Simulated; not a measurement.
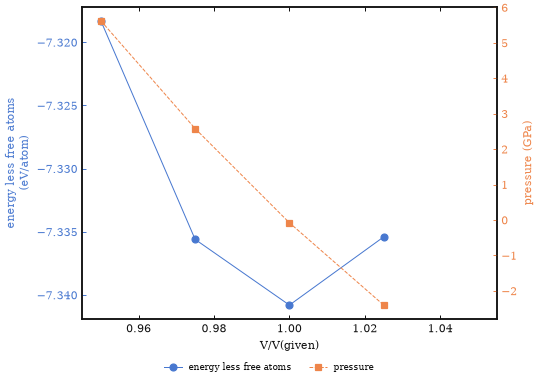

The picture above shows the energy less free atoms and pressure against V/V(given) for ThAs, space group Fm-3m (No. 225).

Starting cell:
```yaml
crystal:
  lattice:
    - [0.00000, 3.00685, 3.00685]
    - [3.00685, 0.00000, 3.00685]
    - [3.00685, 3.00685, 0.00000]
  atoms:
    - { symbol: Th, position: [0.50000, 0.50000, 0.50000] }
    - { symbol: As, position: [0.00000, 0.00000, 0.00000] }
```

Method: periodic Kohn-Sham DFT of a crystal at fixed atoms, scaled to the stated factor times the given cell; pressure positive in compression, energy less spherical unpolarised free atoms. Level: PBE, no spin-orbit coupling.

- method: all-electron LAPW
- relativity: scalar
- k mesh: 10×10×10
- occupations: Fermi–Dirac
- smearing width: 0.08 eV
- basis error target: 0.25 (meV/atom)
- nucleus: Gaussian

V(given) is 27.19 Å³/atom.

The point at V/V(given) 1.050 is left out of the plot. What does the calculation give there?

```
V/V(given)  energy less free atoms (eV/atom)  pressure (GPa)
     1.050                           -7.3208            -4.4
```

Limits of the calculation: no spin-orbit coupling on heavy atoms.

Timing: 5 timed runs behind this (inputs of 2 atoms) needed 18 to 32 s of wall time each (median 22 s), on one thread (processor not recorded). The program was a development build.
